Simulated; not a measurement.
## Geometry relaxation, with input and output: HfO$_{2}$ (part 3 of 4)

HfO$_{2}$ (slab, 24 atoms in the cell); DFT PBE+D3(BJ), scalar-relativistic, plane waves, PAW, no spin polarisation; cutoff 420 eV, 3×3×1 k-mesh, Gaussian smearing of 0.05 eV. The structure derives from an entry of the Crystallography Open Database. The input holds or restrains some coordinates. It belongs to a series of runs on one base structure; here: clean slab, lower planes held.

Geometry of the input (Å; fractional positions):
```
5.1261  0.0000  0.0000
0.0000  5.2022  0.0000
0.0000  0.0000  25.7472
O  0.6348  0.2419  0.3107
O  0.5361  0.7581  0.3192
O  0.1832  0.3358  0.3471
Hf 0.8445  0.5424  0.3573
Hf 0.4119  0.0424  0.3743
O  0.0731  0.8358  0.3844
O  0.7203  0.2581  0.4123
O  0.6216  0.7419  0.4208
O  0.2687  0.1642  0.4487
Hf 0.9300  0.9576  0.4589
Hf 0.4973  0.4576  0.4759
O  0.1586  0.6642  0.4860
O  0.8057  0.2419  0.5140
O  0.7071  0.7581  0.5224
O  0.3542  0.3358  0.5503
Hf 0.0154  0.5424  0.5605
Hf 0.5828  0.0424  0.5775
O  0.2441  0.8358  0.5877
O  0.8912  0.2581  0.6156
O  0.7925  0.7419  0.6240
O  0.4396  0.1642  0.6519
Hf 0.1009  0.9576  0.6621
Hf 0.6683  0.4576  0.6791
O  0.3295  0.6642  0.6893
```

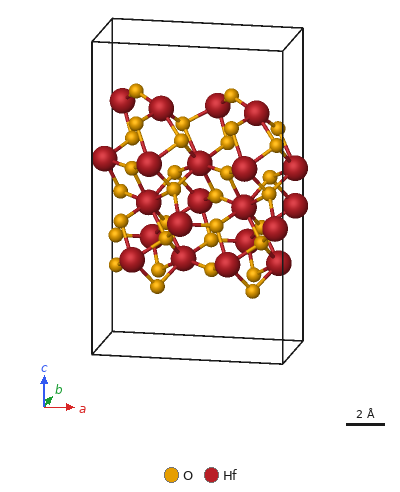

Fig. 1: The geometry at step 5 of the log (ball-and-stick view of the 2 × 1 repeat of the cell, with the vacuum cut short, seen slightly off an axis).

Output, continued:
```
  k-point 4: bands = ["-60.7422", "-60.6169", "-60.5580", "-60.4553", "-59.8638", "-59.6228", "-58.2289", "-57.7902", "-29.7706", "-29.6952", "-29.5428", "-29.5229", "-29.4356", "-29.4111", "-29.3606", "-29.3466", "-29.3010", "-29.2382", "-29.2216", "-29.1044", "-28.6925", "-28.6511", "-28.5945", "-28.4133", "-28.3680", "-28.3353", "-27.1314", "-26.9567", "-26.8446", "-26.6448", "-26.5383", "-26.5250", "-17.6214", "-17.1634", "-16.8863", "-16.7765", "-16.6367", "-16.5111", "-16.3036", "-15.9617",
      "-15.8929", "-15.6056", "-15.2121", "-15.0827", "-14.3456", "-12.9473", "-12.7701", "-12.4452", "-10.6493", "-10.6438", "-10.6083", "-10.6039", "-10.5903", "-10.5627", "-10.5518", "-10.4932", "-10.4917", "-10.4842", "-10.4792", "-10.4734", "-10.4651", "-10.4615", "-10.4251", "-10.4209", "-10.4131", "-10.4057", "-10.4039", "-10.3883", "-10.3824", "-10.3620", "-10.3535", "-10.3302", "-10.3243", "-10.3181", "-10.2956", "-10.2835", "-9.7493", "-9.7469", "-9.7426", "-9.7359",
      "-9.7303", "-9.7129", "-9.7074", "-9.5021", "-9.4966", "-9.4939", "-9.4881", "-9.4834", "-9.4735", "-9.4700", "-8.1746", "-8.1679", "-8.1431", "-8.1208", "-8.1056", "-8.0408", "-8.0346", "-7.6731", "-7.6717", "-7.6678", "-7.6575", "-7.6455", "-7.6228", "-7.6130", "-4.8854", "-4.6720", "-4.5252", "-4.3362", "-4.3071", "-4.0546", "-3.8490", "-3.7753", "-3.6528", "-3.4413", "-3.1101", "-3.0278", "-2.8963", "-2.8569", "-2.8085", "-2.6384",
      "-2.5394", "-2.4226", "-2.3330", "-2.2354", "-2.0847", "-1.9585", "-1.9047", "-1.7618", "-1.6342", "-1.5175", "-1.4686", "-1.3410", "-1.2057", "-1.1293", "-1.0939", "-0.9921", "-0.8322", "-0.6418", "-0.5593", "-0.3336", "-0.1572", "-0.0199", "0.2190", "0.5942", "1.0034", "1.2893", "1.5342", "1.8493", "2.1018", "2.2976", "2.7298", "2.9002", "2.9542", "3.6689", "4.0647", "4.5643", "4.8149", "4.9450", "5.3103", "5.4396",
      "5.5880", "5.7238", "5.9018", "6.0457", "6.1609", "6.4000", "6.5239", "6.6325", "6.7375", "6.9667", "7.2489", "7.3431", "7.4770", "7.5610", "7.7379", "7.8425", "8.0886", "8.2061", "8.3543", "8.5355", "8.6336", "8.6743", "8.9328"]
--- Relaxed structure (8 steps of the walk, 8 accepted, 0 SCFs on fresh bases) ---
  F+E_penalty+E_count = -134885.40844398 eV   max|allowed force component| = 1.659e-2 eV/Å
  atoms:
    - { symbol: O, position: [0.634792214, 0.24191816589999998, 0.3107132928] }
    - { symbol: O, position: [0.5361300047, 0.7580818340999999, 0.3191816935999999] }
    - { symbol: O, position: [0.1832406024, 0.3358219385999999, 0.34708585499999994] }
    - { symbol: Hf, position: [0.8445046142, 0.5424419733999999, 0.35726379239999995] }
    - { symbol: Hf, position: [0.41187871379999996, 0.04244197339999999, 0.3742505879] }
    - { symbol: O, position: [0.0731427257, 0.8358219385999999, 0.38442852529999993] }
    - { symbol: O, position: [0.7202533234, 0.2580818341, 0.4123326867] }
    - { symbol: O, position: [0.6215911141, 0.7419181658999999, 0.42080108759999996] }
    - { symbol: O, position: [0.2687017118, 0.16417806139999996, 0.4487052489999999] }
    - { symbol: Hf, position: [0.9299657236, 0.9575580265999998, 0.4588831864] }
    - { symbol: Hf, position: [0.4973398231999999, 0.4575580266, 0.47586998189999996] }
    - { symbol: O, position: [0.15860383509999998, 0.6641780614, 0.48604791929999996] }
    - { symbol: O, position: [0.8059421508418472, 0.246064475624623, 0.5169383737940174] }
    - { symbol: O, position: [0.7067390629374173, 0.7615641027987295, 0.5264729165684968] }
    - { symbol: O, position: [0.34914429184091306, 0.3320972272066297, 0.5522396915476839] }
    - { symbol: Hf, position: [0.017536824029289286, 0.5413109571014438, 0.5591978967608033] }
    - { symbol: Hf, position: [0.5904579039482828, 0.05202600418906054, 0.5775653663518444] }
    - { symbol: O, position: [0.2455561648355335, 0.835020794724338, 0.5910990517739152] }
    - { symbol: O, position: [0.8783700683895275, 0.27489509786735444, 0.6186650567285388] }
    - { symbol: O, position: [0.7865196878455215, 0.7638675764264218, 0.6303318608788702] }
    - { symbol: O, position: [0.4223972358772107, 0.18077022316251895, 0.6543948054214023] }
    - { symbol: Hf, position: [0.11465072109576951, 0.9534605458787734, 0.6619401063364659] }
    - { symbol: Hf, position: [0.6193642493474292, 0.4853911014395605, 0.67431916805942] }
    - { symbol: O, position: [0.31295713216179, 0.6861992325111369, 0.6985298059541095] }
```

Trajectory as extended XYZ (Å, eV, eV/Å), 8 frames, from step=1 to step=8:
```
24
Lattice="5.1261 0.0000 0.0000 0.0000 5.2022 0.0000 0.0000 0.0000 25.7472" Properties=species:S:1:pos:R:3:forces:R:3 step=1 energy=-134884.47155
O     3.2540    1.2585    8.0000   -0.1969   0.2575   1.4870
O     2.7483    3.9437    8.2180    1.4796   0.2108   0.9759
O     0.9393    1.7470    8.9365   -0.6773   0.2655   0.1221
Hf    4.3290    2.8219    9.1985   -1.2058  -1.3541  -1.1721
Hf    2.1113    0.2208    9.6359    0.4934   0.3412  -3.1798
O     0.3749    4.3481    9.8980   -0.3191   0.0322   0.3666
O     3.6921    1.3426   10.6164    0.2593   0.4169   0.9498
O     3.1863    3.8596   10.8345    0.1862  -0.3379   1.1624
O     1.3774    0.8541   11.5529   -0.0716   0.2450   1.0523
Hf    4.7671    4.9814   11.8150    0.1070   0.1511  -1.8421
Hf    2.5494    2.3803   12.2523    0.0355  -0.1666  -1.8473
O     0.8130    3.4552   12.5144   -0.0992  -0.2457   0.8957
O     4.1302    1.2585   13.2328   -0.0051   0.1483   1.0148
O     3.6244    3.9437   13.4509   -0.0270   0.1886   1.0500
O     1.8155    1.7470   14.1693   -0.0769  -0.2784   0.8217
Hf    0.0791    2.8219   14.4314    0.2527  -0.1491  -1.8852
Hf    2.9875    0.2208   14.8687   -0.0118   0.2008  -1.8273
O     1.2511    4.3481   15.1308   -0.2411   0.4207   0.6819
O     4.5683    1.3426   15.8492    0.0070   0.0269   1.3430
O     4.0625    3.8596   16.0673    0.1392  -0.4575   1.7256
O     2.2536    0.8541   16.7857   -0.0234   0.7887   1.2783
Hf    0.5172    4.9814   17.0478    2.0397  -0.8764  -1.1595
Hf    3.4256    2.3803   17.4852   -2.2742   0.2279  -2.3664
O     1.6892    3.4552   17.7472    0.2300  -0.0564   0.3531
24
Lattice="5.1261 0.0000 0.0000 0.0000 5.2022 0.0000 0.0000 0.0000 25.7472" Properties=species:S:1:pos:R:3:forces:R:3 step=2 energy=-134885.27316
O     3.2540    1.2585    8.0000   -0.1332   0.3064   1.6922
O     2.7483    3.9437    8.2180    1.5263   0.2444   1.1857
O     0.9393    1.7470    8.9365   -0.7630   0.2328   0.3429
Hf    4.3290    2.8219    9.1985   -1.1797  -1.5942  -1.7619
Hf    2.1113    0.2208    9.6359    0.4902   0.5185  -4.0122
O     0.3749    4.3481    9.8980   -0.3912   0.1500   0.8028
O     3.6921    1.3426   10.6164    0.2805   0.3451   1.5014
O     3.1863    3.8596   10.8345    0.1959  -0.4251   1.7052
O     1.3774    0.8541   11.5529   -0.0934   0.3710   1.4894
Hf    4.7671    4.9814   11.8150    0.0767   0.2626  -2.4186
Hf    2.5494    2.3803   12.2523    0.1204  -0.2270  -2.1236
O     0.8130    3.4552   12.5144   -0.0422  -0.3609   0.9140
O     4.1341    1.2612   13.2764    0.0136   0.1194   0.4853
O     3.6248    3.9437   13.5002   -0.0329   0.1092   0.3761
O     1.8225    1.7483   14.2080   -0.0887  -0.0779   0.2841
Hf    0.0893    2.8165   14.3985   -0.0840  -0.3824  -0.6045
Hf    3.0025    0.2325   14.8457    0.6357   0.1837  -0.7543
O     1.2610    4.3570   15.1131   -0.0583   0.2042   0.5787
O     4.5837    1.3510   15.9170   -0.2024   0.0252   0.0738
O     4.0934    3.8721   16.1204   -0.1180  -0.0437   0.5828
O     2.2479    0.8582   16.7964   -0.2243  -0.0812   0.3980
Hf    0.6046    4.9390   17.0023    0.3522  -0.4473  -0.2024
Hf    3.2865    2.4214   17.3559   -0.2479   0.2576  -0.4413
O     1.6395    3.4424   17.8387   -0.0320   0.3094  -0.0923
24
Lattice="5.1261 0.0000 0.0000 0.0000 5.2022 0.0000 0.0000 0.0000 25.7472" Properties=species:S:1:pos:R:3:forces:R:3 step=3 energy=-134885.37777
O     3.2540    1.2585    8.0000   -0.0992   0.3314   1.7894
O     2.7483    3.9437    8.2180    1.5481   0.2583   1.2864
O     0.9393    1.7470    8.9365   -0.8084   0.2149   0.4496
Hf    4.3290    2.8219    9.1985   -1.1726  -1.7037  -2.0331
Hf    2.1113    0.2208    9.6359    0.4930   0.6046  -4.3818
O     0.3749    4.3481    9.8980   -0.4315   0.2064   1.0115
O     3.6921    1.3426   10.6164    0.2964   0.3043   1.7736
O     3.1863    3.8596   10.8345    0.2046  -0.4727   1.9677
O     1.3774    0.8541   11.5529   -0.0867   0.4466   1.6761
Hf    4.7671    4.9814   11.8150    0.0841   0.3453  -2.5349
Hf    2.5494    2.3803   12.2523    0.0800  -0.2184  -2.0081
O     0.8130    3.4552   12.5144   -0.0822  -0.3469   1.0162
O     4.1409    1.2751   13.3145   -0.0035   0.0733  -0.0361
O     3.6190    3.9577   13.5385    0.0385   0.0019  -0.0407
O     1.8172    1.7591   14.2399   -0.1001   0.0226  -0.0596
Hf    0.0843    2.8243   14.4010    0.1436  -0.1390   0.0369
Hf    3.0190    0.2578   14.8492    0.1829   0.0145   0.2168
O     1.2596    4.3774   15.1754   -0.2055  -0.1448  -0.0347
O     4.5455    1.3857   15.9500   -0.1109  -0.0034  -0.2311
O     4.0653    3.9031   16.1810   -0.0419   0.1653   0.0139
O     2.2121    0.8674   16.8402    0.0405   0.1085   0.1497
Hf    0.5843    4.9519   17.0257    0.1036  -0.1746  -0.1320
Hf    3.2121    2.4647   17.3454   -0.0586   0.0999  -0.0237
O     1.6058    3.5011   17.8853   -0.0137   0.0058   0.1277
24
Lattice="5.1261 0.0000 0.0000 0.0000 5.2022 0.0000 0.0000 0.0000 25.7472" Properties=species:S:1:pos:R:3:forces:R:3 step=4 energy=-134885.39785
O     3.2540    1.2585    8.0000   -0.0948   0.3348   1.8018
O     2.7483    3.9437    8.2180    1.5502   0.2592   1.2982
O     0.9393    1.7470    8.9365   -0.8136   0.2130   0.4600
Hf    4.3290    2.8219    9.1985   -1.1723  -1.7164  -2.0643
Hf    2.1113    0.2208    9.6359    0.4928   0.6156  -4.4210
O     0.3749    4.3481    9.8980   -0.4381   0.2126   1.0364
O     3.6921    1.3426   10.6164    0.2972   0.3015   1.8031
O     3.1863    3.8596   10.8345    0.2073  -0.4794   2.0032
O     1.3774    0.8541   11.5529   -0.0898   0.4578   1.6865
Hf    4.7671    4.9814   11.8150    0.0819   0.3564  -2.5216
Hf    2.5494    2.3803   12.2523    0.0705  -0.2143  -2.0070
O     0.8130    3.4552   12.5144   -0.0743  -0.3535   1.0058
O     4.1375    1.2796   13.3194   -0.0257   0.0139  -0.1151
O     3.6218    3.9626   13.5465   -0.0069  -0.0023  -0.0619
O     1.8080    1.7526   14.2385   -0.0522   0.0084  -0.0476
Hf    0.0839    2.8183   14.3992    0.0516  -0.0454   0.0375
Hf    3.0200    0.2634   14.8595    0.1491  -0.0105   0.1225
O     1.2491    4.3718   15.1815    0.0093  -0.0158   0.0462
O     4.5233    1.4001   15.9415    0.0151   0.0648  -0.1221
O     4.0565    3.9348   16.1932   -0.0961   0.0429  -0.0062
O     2.2080    0.8898   16.8647   -0.0674   0.0027  -0.0063
Hf    0.5888    4.9581   17.0237    0.0215  -0.0512  -0.0248
Hf    3.1939    2.5011   17.3461   -0.0082   0.0166   0.0321
O     1.5989    3.5309   17.9235   -0.0070  -0.0117   0.0648
24
Lattice="5.1261 0.0000 0.0000 0.0000 5.2022 0.0000 0.0000 0.0000 25.7472" Properties=species:S:1:pos:R:3:forces:R:3 step=5 energy=-134885.40357
O     3.2540    1.2585    8.0000   -0.0967   0.3336   1.7956
O     2.7483    3.9437    8.2180    1.5493   0.2569   1.2923
O     0.9393    1.7470    8.9365   -0.8118   0.2161   0.4515
Hf    4.3290    2.8219    9.1985   -1.1724  -1.7136  -2.0501
Hf    2.1113    0.2208    9.6359    0.4900   0.6171  -4.3931
O     0.3749    4.3481    9.8980   -0.4385   0.2096   1.0265
O     3.6921    1.3426   10.6164    0.2968   0.3069   1.7800
O     3.1863    3.8596   10.8345    0.2140  -0.4674   1.9966
O     1.3774    0.8541   11.5529   -0.1136   0.4387   1.6341
Hf    4.7671    4.9814   11.8150    0.0805   0.3651  -2.5215
Hf    2.5494    2.3803   12.2523    0.0666  -0.2740  -2.0247
O     0.8130    3.4552   12.5144   -0.0927  -0.3169   1.0221
O     4.1295    1.2760   13.3154    0.0128  -0.0045  -0.1017
O     3.6177    3.9559   13.5510    0.0274   0.0166  -0.0430
O     1.7923    1.7293   14.2228   -0.0455  -0.0064  -0.0283
Hf    0.0846    2.8145   14.3973    0.0082  -0.0751   0.0383
Hf    3.0186    0.2623   14.8619    0.1324   0.0131   0.1217
O     1.2649    4.3347   15.2078    0.0111   0.0526   0.0321
O     4.5080    1.4139   15.9312    0.0458  -0.0499  -0.0796
O     4.0515    3.9489   16.2102   -0.0298   0.0525   0.0037
O     2.1786    0.9171   16.8508   -0.0440  -0.0342  -0.0137
Hf    0.6035    4.9358   17.0426   -0.0695   0.0432  -0.0439
Hf    3.2031    2.4968   17.3488    0.0373   0.0196   0.0428
O     1.6322    3.5475   17.9638   -0.0577   0.0004   0.0621
24
Lattice="5.1261 0.0000 0.0000 0.0000 5.2022 0.0000 0.0000 0.0000 25.7472" Properties=species:S:1:pos:R:3:forces:R:3 step=6 energy=-134885.40709
O     3.2540    1.2585    8.0000   -0.0982   0.3327   1.7913
O     2.7483    3.9437    8.2180    1.5490   0.2561   1.2902
O     0.9393    1.7470    8.9365   -0.8103   0.2166   0.4469
Hf    4.3290    2.8219    9.1985   -1.1708  -1.7121  -2.0422
Hf    2.1113    0.2208    9.6359    0.4886   0.6177  -4.3812
O     0.3749    4.3481    9.8980   -0.4373   0.2057   1.0201
O     3.6921    1.3426   10.6164    0.2893   0.3093   1.7635
O     3.1863    3.8596   10.8345    0.2113  -0.4710   2.0026
O     1.3774    0.8541   11.5529   -0.0970   0.4514   1.6235
Hf    4.7671    4.9814   11.8150    0.0881   0.3714  -2.5104
Hf    2.5494    2.3803   12.2523    0.0653  -0.2761  -2.0363
O     0.8130    3.4552   12.5144   -0.0594  -0.3275   1.0505
O     4.1334    1.2817   13.3081   -0.0147   0.0030   0.0529
O     3.6251    3.9634   13.5534   -0.0084   0.0136   0.0345
O     1.7902    1.7246   14.2212   -0.0008   0.0244   0.0011
Hf    0.0894    2.8150   14.4008    0.0393   0.0263  -0.0781
Hf    3.0314    0.2711   14.8728   -0.0527  -0.0467  -0.0561
O     1.2642    4.3454   15.2167   -0.0242  -0.0412   0.0072
O     4.5061    1.4269   15.9320   -0.0052  -0.0251  -0.0085
O     4.0370    3.9657   16.2216   -0.0035   0.0207  -0.0065
O     2.1660    0.9295   16.8603    0.0653   0.0347  -0.0346
Hf    0.5914    4.9467   17.0446    0.0215   0.0305   0.0343
Hf    3.1825    2.5159   17.3566   -0.0745   0.0096   0.0636
O     1.6071    3.5599   17.9874    0.0397  -0.0237  -0.0290
24
Lattice="5.1261 0.0000 0.0000 0.0000 5.2022 0.0000 0.0000 0.0000 25.7472" Properties=species:S:1:pos:R:3:forces:R:3 step=7 energy=-134885.40844
O     3.2540    1.2585    8.0000   -0.0970   0.3336   1.7945
O     2.7483    3.9437    8.2180    1.5497   0.2565   1.2936
O     0.9393    1.7470    8.9365   -0.8118   0.2161   0.4508
Hf    4.3290    2.8219    9.1985   -1.1716  -1.7163  -2.0510
Hf    2.1113    0.2208    9.6359    0.4899   0.6207  -4.3932
O     0.3749    4.3481    9.8980   -0.4382   0.2077   1.0269
O     3.6921    1.3426   10.6164    0.2920   0.3074   1.7699
O     3.1863    3.8596   10.8345    0.2143  -0.4671   2.0096
O     1.3774    0.8541   11.5529   -0.1048   0.4469   1.6271
Hf    4.7671    4.9814   11.8150    0.0783   0.3828  -2.5207
Hf    2.5494    2.3803   12.2523    0.0789  -0.2847  -2.0492
O     0.8130    3.4552   12.5144   -0.0723  -0.3113   1.0307
O     4.1313    1.2801   13.3097   -0.0048   0.0017   0.0067
O     3.6228    3.9618   13.5552   -0.0025   0.0096   0.0139
O     1.7897    1.7276   14.2186   -0.0034  -0.0042  -0.0017
Hf    0.0899    2.8160   14.3978   -0.0028  -0.0067  -0.0130
Hf    3.0267    0.2706   14.8707   -0.0022  -0.0044  -0.0106
O     1.2587    4.3439   15.2192    0.0076   0.0072  -0.0053
O     4.5026    1.4301   15.9289    0.0147  -0.0063   0.0036
O     4.0318    3.9738   16.2293    0.0021   0.0118  -0.0103
O     2.1652    0.9404   16.8488   -0.0087  -0.0042   0.0067
Hf    0.5877    4.9601   17.0431   -0.0110   0.0071   0.0161
Hf    3.1749    2.5251   17.3618    0.0121  -0.0151  -0.0062
O     1.6042    3.5697   17.9852   -0.0081   0.0111   0.0107
24
Lattice="5.1261 0.0000 0.0000 0.0000 5.2022 0.0000 0.0000 0.0000 25.7472" Properties=species:S:1:pos:R:3:forces:R:3 step=8 energy=-134885.40844
O     3.2540    1.2585    8.0000   -0.0969   0.3336   1.7947
O     2.7483    3.9437    8.2180    1.5496   0.2565   1.2935
O     0.9393    1.7470    8.9365   -0.8119   0.2162   0.4509
Hf    4.3290    2.8219    9.1985   -1.1716  -1.7164  -2.0513
Hf    2.1113    0.2208    9.6359    0.4900   0.6207  -4.3936
O     0.3749    4.3481    9.8980   -0.4382   0.2078   1.0271
O     3.6921    1.3426   10.6164    0.2920   0.3074   1.7703
O     3.1863    3.8596   10.8345    0.2143  -0.4672   2.0099
O     1.3774    0.8541   11.5529   -0.1048   0.4470   1.6274
Hf    4.7671    4.9814   11.8150    0.0782   0.3826  -2.5210
Hf    2.5494    2.3803   12.2523    0.0789  -0.2847  -2.0495
O     0.8130    3.4552   12.5144   -0.0723  -0.3113   1.0307
O     4.1313    1.2801   13.3097   -0.0049   0.0016   0.0067
O     3.6228    3.9618   13.5552   -0.0025   0.0097   0.0140
O     1.7897    1.7276   14.2186   -0.0032  -0.0043  -0.0017
Hf    0.0899    2.8160   14.3978   -0.0029  -0.0066  -0.0127
Hf    3.0267    0.2706   14.8707   -0.0022  -0.0044  -0.0103
O     1.2587    4.3439   15.2192    0.0076   0.0072  -0.0054
O     4.5026    1.4301   15.9289    0.0147  -0.0065   0.0033
O     4.0318    3.9738   16.2293    0.0023   0.0121  -0.0106
O     2.1652    0.9404   16.8488   -0.0090  -0.0047   0.0063
Hf    0.5877    4.9601   17.0431   -0.0108   0.0069   0.0166
Hf    3.1749    2.5251   17.3618    0.0124  -0.0152  -0.0057
O     1.6042    3.5697   17.9852   -0.0089   0.0118   0.0104
```

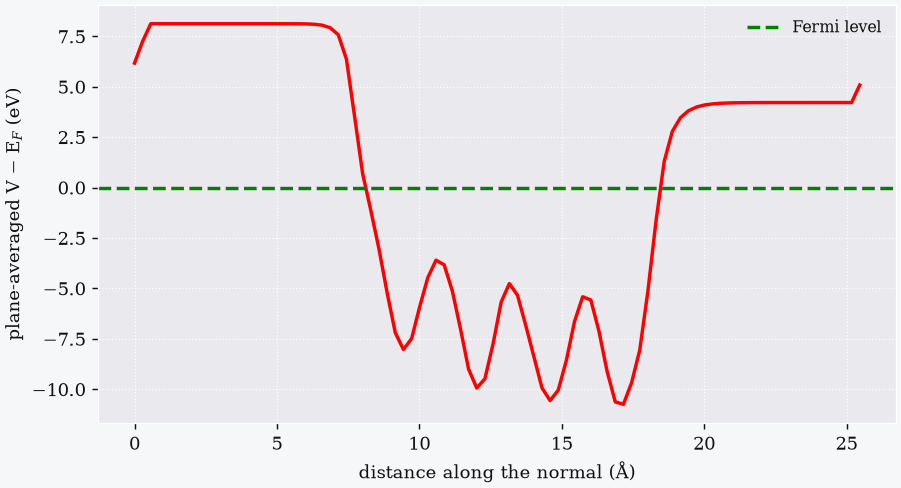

Fig. 2: Plane average of the electrostatic potential energy of an electron across the cell, from the Fermi level. The vacuum level lies 4.22 eV above the Fermi level on the upper side and 8.13 eV on the lower.

Cost: a run of the PBE+D3(BJ) relaxation behind this (24 atoms in its input) needed 2.6 min on 8 threads of Intel Xeon Platinum 8259CL (Skylake/Cascade Lake), with a peak memory of 2.9 GiB. The command was `dft run input.yaml --threads 8 --pin off --max-ram 20480MiB --backend cpu --events-out ev --progress --plain --runs-dir out`. The host was shared, so the time is rough. The program was a development build.
